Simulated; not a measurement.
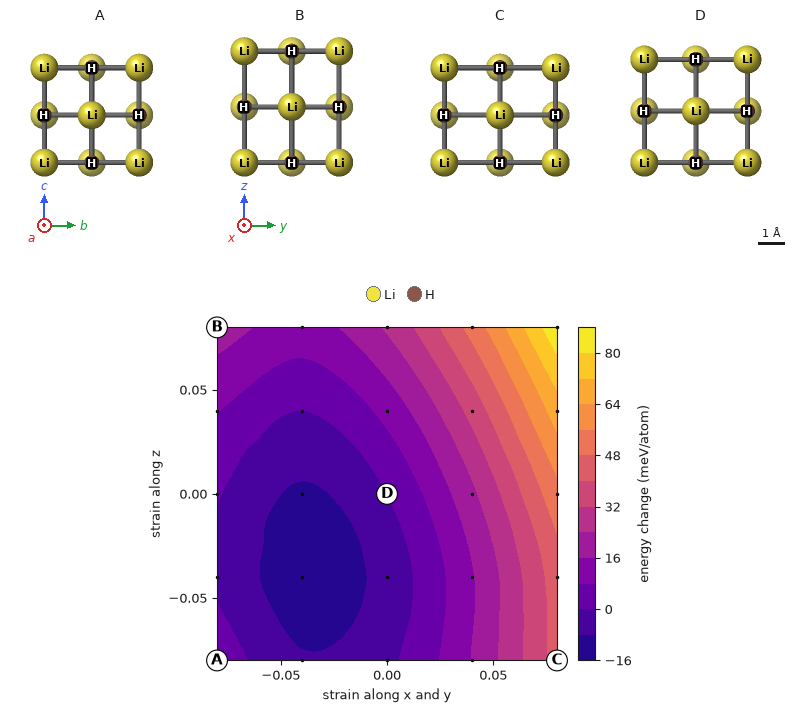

Solid LiH (Fm-3m): the cell is strained equally along x and y and separately along z, with the atoms kept at their fractional coordinates. x, y and z are the Cartesian axes of the input. The map is interpolated between the computed points (dots). The lettered frames are marked on it. The picture is a ball-and-stick view of the conventional cell (4 times the calculation's cell), seen along the a axis. Lengths and directions refer to the drawn axes.

Computed with DFT LDA, scalar-relativistic, plane waves, PAW. (plane-wave cutoff 420 eV; k-point mesh 10 × 10 × 10; occupations gaussian; smearing width 0.05 eV; no spin polarisation). Energies (free energies at the smearing named) are counted from the cell as listed in its source, which wasn't relaxed.

> Describe the energy landscape.

In pairs of (strain along x and y; strain along z): the lowest computed point lies at (−0.040, −0.040) (−12.4 meV/atom), the highest at (0.080, 0.080) (86.0 meV/atom). The valley is tilted: raising the in-plane strain is made harder by raising the strain along z (cross term 0.15 of the geometric mean of the two curvatures). Over the ranges scanned the energy rises more along the first axis, the in-plane strain. The pressure runs from −7.9 GPa at (0.080, 0.080) to 6.7 GPa at (−0.080, −0.080). The frames lie at A (−0.080, −0.080): 5.3 meV/atom, B (−0.080, 0.080): 19.8 meV/atom, C (0.080, −0.080): 42.8 meV/atom, D (0.000, 0.000): 0.0 meV/atom.

The computed points:

Rows: strain along x and y; columns: strain along z; values in meV/atom.

|  | −0.080 | −0.040 | 0.000 | 0.040 | 0.080 |
| --- | --- | --- | --- | --- | --- |
| −0.080 | 5.3 | −1.3 | 0.5 | 8.2 | 19.8 |
| −0.040 | −7.3 | −12.4 | −9.1 | 0.0 | 12.9 |
| 0.000 | −1.8 | −5.0 | 0.0 | 10.7 | 25.1 |
| 0.040 | 16.3 | 15.2 | 22.2 | 34.7 | 50.9 |
| 0.080 | 42.8 | 44.1 | 53.3 | 67.9 | 86.0 |

Run times: 25 of the runs behind this (LDA single point; inputs of 2 atoms) needed 0.38 to 0.88 s of wall time each (median 0.66 s), on one thread (processor not recorded). The program was a development build.
